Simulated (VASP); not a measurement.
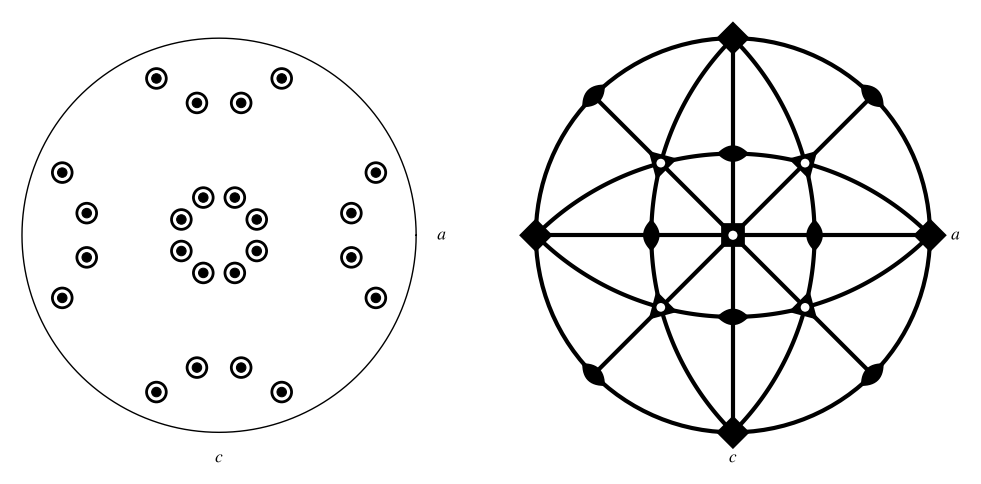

Stereographic projection: filled dots lie in the upper hemisphere, open rings in the lower; heavy lines are mirror planes (a heavy rim: a mirror in the plane of the page); lens, triangle, square and hexagon are 2-, 3-, 4- and 6-fold axes, a lens in an open square is −4, a triangle in an open hexagon −6; thin dashed diameters join the ends of axes that lie in the page; a small open circle marks inversion. The b axis points at the viewer. Left: one general form; right: the symmetry elements. Computed from the symmetry operations of a computed or model structure of composition NbH2.

Question: Identify the point group and its elements.

Answer: m-3m (Oh), order 48, cubic system: three fourfold axes, four threefold axes, six twofold axes, nine mirror planes, an inversion centre.

Question: Can such a crystal be piezoelectric, pyroelectric or chiral?

Answer: It is centrosymmetric, so neither piezoelectric nor pyroelectric; it is not chiral.

Run time: the PBE single point behind this (3 atoms in its input) took 38 s on one MPI rank of AMD EPYC 7R43 (Zen 3). The command was `mpirun -np 1 vasp_std > vasp.out`. The host was shared with other jobs.
